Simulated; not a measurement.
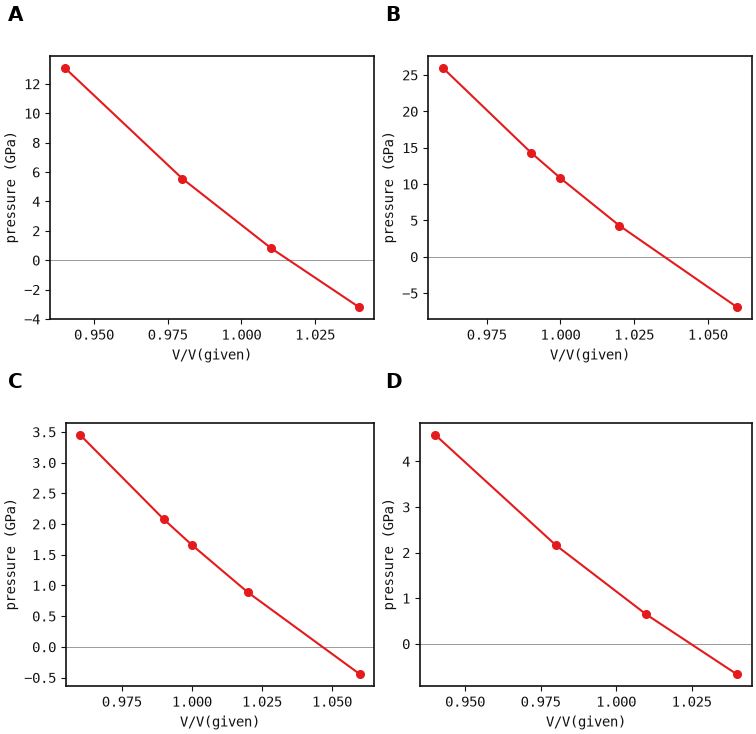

Each panel shows the pressure against V/V(given) for one of these solids: MgSe, P6_3mc (No. 186), 26.3 Å³/atom; MgTe, P6_3mc (No. 186), 33.0 Å³/atom; SiO₂, P4_2/mnm (No. 136), 7.8 Å³/atom; TiSi₂, Fddd (No. 70), 14.0 Å³/atom.

Method: periodic Kohn-Sham DFT of a crystal at fixed atoms, scaled to the stated factor times the given cell; pressure positive in compression, energy less spherical unpolarised free atoms. Level: PBE.

> Which panel belongs to which solid?

A is TiSi₂ (pressure from −3.2 GPa to 13.1 GPa); B is SiO₂ (pressure from −6.9 GPa to 26.0 GPa); C is MgTe (pressure from −0.447 GPa to 3.457 GPa); D is MgSe (pressure from −0.668 GPa to 4.588 GPa).

For MgSe, limits of the calculation: the atomic fractions, and in a volume scan the shape, are frozen while scaling, which makes layered, chain and framework solids too stiff.

For MgTe, limits of the calculation: field gradient without spin-orbit coupling on heavy atoms; no spin-orbit coupling on heavy atoms; the atomic fractions, and in a volume scan the shape, are frozen while scaling, which makes layered, chain and framework solids too stiff.

For SiO₂, limits of the calculation: the atomic fractions, and in a volume scan the shape, are frozen while scaling, which makes layered, chain and framework solids too stiff.

For TiSi₂, limits of the calculation: no gap: field gradients move with the k mesh; the atomic fractions, and in a volume scan the shape, are frozen while scaling, which makes layered, chain and framework solids too stiff.

Time and hardware: 18 timed runs behind this (inputs of 4 to 6 atoms) needed 3.5 to 55 s of wall time each (median 8.5 s), on 1 to 2 threads of various Arm Neoverse and Intel Xeon processors. Launch command of the longest: `dft run input.yaml --threads 1 --pin off --max-ram 6144MiB --backend cpu --events-out ev --progress --plain --runs-dir out`. The hosts were shared, so the times are rough. The program was a development build.
